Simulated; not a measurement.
**Two runs on BN**

System: BN (F-43m, 2 atoms in the cell).
Method of run A: Kohn-Sham DFT of a periodic cell, RPBE, built-in PAW, no spin polarisation.

The structure derives from a Materials Project entry. Text and figures count atoms from 1; the logs count them from 0 in places.

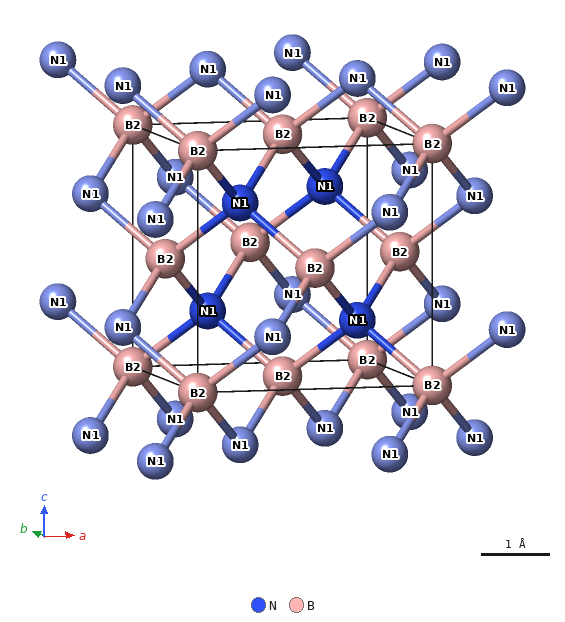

Fig. 1: The starting structure (ball-and-stick view of the cell 4 times as large as that of the calculation, set on its symmetry axes, seen slightly off an axis; neighbours outside the cell are drawn fainter; atoms are numbered from 1 in the order of the input). Near neighbours in the crystal (not all of them lie inside the picture): N has 4 B at 1.57 Å; B has 4 N at 1.57 Å.

## Input file, run A
```yaml
crystal:
  lattice:
    - [0.0, 1.813001, 1.813001]
    - [1.813001, 0.0, 1.813001]
    - [1.813001, 1.813001, 0.0]
  atoms:
    - { symbol: "N", position: [0.25, 0.25, 0.25] }
    - { symbol: B, position: [0.0, 0.0, 0.0] }
hamiltonian:
  xc: rpbe
  pseudopotentials: { kind: paw }
kpoints:
  mp_grid: { grid: [13, 13, 13] }
scf:
  occupations: { method: fermi_dirac, width: 0.05 }
output:
  forces: true
  stress: true
  write_density: true
  write_potential: true
  elf: true
  volumetric_format: npy
relax:
  f_tol: 0.01
  max_steps: 40
  cell: { stress_tol: 0.05 }
```

Command:
```bash
dft run input.yaml --threads 2 --pin off --max-ram 5632MiB --backend cpu --events-out ev --progress --plain --runs-dir out
```

Hardware: 2 threads of Intel Xeon @ 2.70GHz, 189 GiB of memory available, shared host.

## Output, shortened to warnings, some set-up lines, iterations and results (run A)
```
Basis set: ecut = 420 eV, 259 PW (Γ), exchange–correlation on 36×36×36 points (8 copies of the dense FFT grid, shifted against one another)
Symmetry: 24 space group operations
k-points: 84 of 2197 (time reversal used)
Initial density: superposition of atomic densities (neutral atoms: chi_scale 0, normalization atom), corrected by the library's trained network
[...]
SCF iter   1: F=—  HF=-544.769267 eV  |F-HF|=—  |Δ(HF+E_count)|=         —  Δρ=4.09e-3  dr2=1.04e-3  ethr=1.77e-3  ⟨swp⟩=4.3  Hψ=4279  notcnv=0
SCF iter   2: F=—  HF=-544.769354 eV  |F-HF|=—  |Δ(HF+E_count)|=   8.66e-5  Δρ=2.14e-3  dr2=1.62e-4  ethr=1.30e-5  ⟨swp⟩=1.4  Hψ=1426  notcnv=0
SCF iter   3: F=—  HF=-544.769438 eV  |F-HF|=—  |Δ(HF+E_count)|=   8.39e-5  Δρ=6.87e-4  dr2=3.80e-5  ethr=2.03e-6  ⟨swp⟩=2.4  Hψ=1016  notcnv=0
SCF iter   4: F=—  HF=-544.769452 eV  |F-HF|=—  |Δ(HF+E_count)|=   1.39e-5  Δρ=7.02e-5  dr2=4.74e-7  ethr=4.75e-7  ⟨swp⟩=2.3  Hψ=1030  notcnv=0
SCF iter   5: F=-544.769452 eV  HF=-544.769452 eV  |F-HF|=2.42e-8  |Δ(HF+E_count)|=   5.28e-7  Δρ=1.17e-5  dr2=9.58e-9  ethr=5.92e-9  ⟨swp⟩=2.3  Hψ=979  notcnv=0
[... 28 lines ...]
SCF iter   2: F=—  HF=-544.772302 eV  |F-HF|=—  |Δ(HF+E_count)|=   3.63e-6  Δρ=9.87e-6  dr2=6.11e-9  ethr=3.58e-10  ⟨swp⟩=2.0  Hψ=920  notcnv=0
SCF iter   3: F=—  HF=-544.772302 eV  |F-HF|=—  |Δ(HF+E_count)|=   3.69e-9  Δρ=4.10e-6  dr2=1.77e-9  ethr=7.64e-11  ⟨swp⟩=2.6  Hψ=1050  notcnv=0
SCF iter   4: F=-544.772302 eV  HF=-544.772302 eV  |F-HF|=2.02e-11  |Δ(HF+E_count)|=  3.41e-10  Δρ=5.18e-7  dr2=1.18e-11  ethr=1.00e-12  ⟨swp⟩=4.0  Hψ=2968  notcnv=0
SCF 6 converged in 4 iterations: F = -544.772302 eV  dr2 = 1.18e-11
relax step   6: F+E_penalty+E_count = -544.77230167 eV  Δ(F+E_penalty+E_count) = -9.214e-5 eV  max|allowed force component| = 1.991e-16 eV/Å  Δτ_max = 0.0000 Å  P = +0.010 …
basis re-selected at this cell: Δ(F+E_penalty+E_count) = -9.214e-5 eV, ΔP = +0.005 GPa vs the last step (what re-selecting the basis moved, of the pressure what is left beyond the Pulay correction that the steps carried, after the strain that the cell walked since its last selection, with what the …
SCF converged after 4 iterations
Free energy (F): -544.772302 eV
Harris-Foulkes:  -544.772302 eV  (|F-HF|=2.02e-11)
Internal energy: -544.772302 eV  (E = F + TS)
E sigma→0 (E₀):  -544.772302 eV
Fermi energy:    13.184212 eV
--- Per-component energies (eV) ---
  E_band       = 25.079269
  E_kinetic    = 184.273511
  E_local      = -176.651149  (includes V_loc(G=0)·N_el)
  E_nonlocal   = 55.327557
  E_hartree    = 49.778254
  E_xc         = -93.347929
  E_vxc        = -115.944049  (∫ρ·V_xc dr)
  E_paw        = -208.571306  (= ΣΔE_a)
  E_vpaw       = -21.483216  (= ΣTr[D̂ρ^β])
  E_aug_tail   = 0.000101  (compensation charges beyond the density's cutoff)
  E_ewald      = -355.552475
  E_core_change = -0.028866  (= ΣΔE_core)
  E_smearing   = -0.000000  (= −TS)
  E_closure    = 0.000000  (closes the sum)
  Σ components = -544.772302   (vs F -544.772302, Δ=0.00e0)
--- Forces (eV/Å), atoms counted from 1 ---
  atom   1  N     -0.00000000    -0.00000000    -0.00000000
  atom   2  B      0.00000000    -0.00000000    -0.00000000
  max |Σ_I F_I| component: 4.16e-16 eV/Å
--- Stress (GPa, compression-positive) ---
        0.009545       0.000000       0.000000
        0.000000       0.009545       0.000000
        0.000000       0.000000       0.009545
  P = ⅓ Tr σ = 0.0095 GPa (0.095 kbar)
--- Relaxed structure (4 steps of the walk, 4 accepted, 2 SCFs on fresh bases) ---
  F+E_penalty+E_count = -544.77230167 eV   max|allowed force component| = 1.991e-16 eV/Å   (the final SCF, on the basis selected at the relaxed cell)
  cell:  # Å, volume = 12.0949 Å³
    - [6.394184630902001e-34, 1.82189775172791, 1.82189775172791]
    - [1.82189775172791, 2.632415374525185e-35, 1.82189775172791]
    - [1.82189775172791, 1.82189775172791, 1.2754866840528323e-33]
  atoms:
    - { symbol: N, position: [0.25, 0.25, 0.25] }
    - { symbol: B, position: [-1.9917907633399357e-34, 2.6114590008234716e-34, 3.0540791704545684e-34] }
```

For run B the input was changed thus:
```diff
-  xc: rpbe
+  xc: pbe0
-  mp_grid: { grid: [13, 13, 13] }
+  mp_grid: { grid: [7, 7, 7] }
```

What does this change do to the results?

The total energies belong to different methods, so their difference says nothing on which is more stable or more accurate. The gap on the mesh goes from 4.55 to 6.85 eV. The volume per atom goes from 6.05 to 5.82 Å³. The functional changes from RPBE to PBE0. The irreducible k-points go from 84 to 20. On the same kind of shared host run B took about 10 times as long.

## Output, shortened to warnings, some set-up lines, iterations and results (run B)
```
Basis set: ecut = 420 eV, 259 PW (Γ), exchange–correlation on 36×36×36 points (8 copies of the dense FFT grid, shifted against one another)
Symmetry: 24 space group operations
k-points: 20 of 343 (time reversal used)
Initial density: superposition of atomic densities (neutral atoms: chi_scale 0, normalization atom), corrected by the library's trained network
[...]
SCF iter   1: F=—  HF=-542.274387 eV  |F-HF|=—  |Δ(HF+E_count)|=         —  Δρ=1.64e-3  dr2=1.71e-4  ethr=1.77e-3  ⟨swp⟩=2.0  Hψ=1022  notcnv=0
SCF iter   2: F=-542.274563 eV  HF=-542.274513 eV  |F-HF|=4.96e-5  |Δ(HF+E_count)|=   1.26e-4  Δρ=8.36e-4  dr2=2.17e-5  ethr=2.13e-6  ⟨swp⟩=2.3  Hψ=250  notcnv=0
SCF 1 stopped early in 2 iterations: F = -542.274563 eV  dr2 = 2.17e-5
SCF iter   1: F=—  HF=-542.557201 eV  |F-HF|=—  |Δ(HF+E_count)|=         —  Δρ=9.10e-3  dr2=4.74e-3  ethr=2.71e-6  ⟨swp⟩=5.3  Hψ=746  notcnv=0
SCF iter   2: F=—  HF=-542.555394 eV  |F-HF|=—  |Δ(HF+E_count)|=   1.81e-3  Δρ=4.20e-3  dr2=9.73e-4  ethr=2.71e-6  ⟨swp⟩=3.0  Hψ=366  notcnv=0
[... 82 lines ...]
SCF 17 converged in 2 iterations: F = -542.566639 eV  dr2 = 2.68e-13
SCF iter   1: F=—  HF=-542.566639 eV  |F-HF|=—  |Δ(HF+E_count)|=         —  Δρ=7.85e-8  dr2=2.26e-13  ethr=2.50e-12  ⟨swp⟩=8.1  Hψ=625  notcnv=0
SCF iter   2: F=-542.566639 eV  HF=-542.566639 eV  |F-HF|=1.14e-13  |Δ(HF+E_count)|=  1.14e-13  Δρ=3.78e-8  dr2=4.40e-14  ethr=1.00e-12  ⟨swp⟩=2.0  Hψ=240  notcnv=0
SCF 18 converged in 2 iterations: F = -542.566639 eV  dr2 = 4.40e-14
relax step   7: F+E_penalty+E_count = -542.56663864 eV  Δ(F+E_penalty+E_count) = -2.956e-12 eV  max|allowed force component| = 9.483e-17 eV/Å  Δτ_max = 0.0000 Å  P = -0.004 …
basis re-selected at this cell: Δ(F+E_penalty+E_count) = -2.956e-12 eV, ΔP = -0.002 GPa vs the last step (what re-selecting the basis moved, of the pressure what is left beyond the Pulay correction that the steps carried, after the strain that the cell walked since its last selection, with what the …
hybrid SCF converged: 2 outer / 4 inner (+0 warm-up), last move |dexx| = 7.11e-15 eV, tail = 1.12e-13 eV
Stability not checked: this state was not tested for a lower state beside it, because the functional holds exact exchange (a hybrid, or Hartree-Fock), whose exchange loop this test does not read (fock_operator; see scf.lower_state_search)
Free energy (F): -542.566639 eV
Frozen-core exchange: fock
Harris-Foulkes:  -542.566639 eV  (|F-HF|=1.14e-13)
Internal energy: -542.566639 eV  (E = F + TS)
E sigma→0 (E₀):  -542.566639 eV
Fermi energy:    13.587069 eV
--- Per-component energies (eV) ---
  E_band       = 11.799907
  E_kinetic    = 186.563194
  E_local      = -172.827856  (includes V_loc(G=0)·N_el)
  E_nonlocal   = 55.672996
  E_hartree    = 48.726255
  E_xc         = -72.693983
  E_vxc        = -90.341592  (∫ρ·V_xc dr)
  E_exx        = -22.955672  (= α·E_x^exact, valence–valence)
  E_paw        = -204.796631  (= ΣΔE_a)
  E_vpaw       = -18.808102  (= ΣTr[D̂ρ^β])
  E_aug_tail   = 0.000103  (compensation charges beyond the density's cutoff)
  E_ewald      = -360.220829
  E_core_change = -0.034215  (= ΣΔE_core)
  E_smearing   = -0.000000  (= −TS)
  E_closure    = -0.000000  (closes the sum)
  Σ components = -542.566639   (vs F -542.566639, Δ=0.00e0)
--- Forces (eV/Å), atoms counted from 1 ---
  atom   1  N     -0.00000000    -0.00000000     0.00000000
  atom   2  B      0.00000000    -0.00000000    -0.00000000
  max |Σ_I F_I| component: 1.06e-16 eV/Å
--- Stress (GPa, compression-positive) ---
       -0.003509      -0.000000      -0.000000
       -0.000000      -0.003509       0.000000
       -0.000000       0.000000      -0.003509
  P = ⅓ Tr σ = -0.0035 GPa (-0.035 kbar)
  guard bands above this table: 2 of the run's 8 bands. The solve was not asked for them (output.publish_guard_bands: true or output.eigenvalues: true publishes all)
--- Relaxed structure (5 steps of the walk, 5 accepted, 2 SCFs on fresh bases) ---
[...]
```

## The two runs side by side

```csv
quantity,run A,run B
outcome,converged,converged
free energy per atom (eV),−272.3862,−271.2833
gap on the mesh (eV),4.55,6.85
pressure (GPa),0.01,0.00
volume per atom (Å³),6.05,5.82
largest force (eV/Å),0.000,0.000
SCF iterations,26,–
irreducible k-points,84,20
wall time (shared host),5.1 s,53 s
```

For run A: Points of doubt noted for this run: forces on files of another functional.
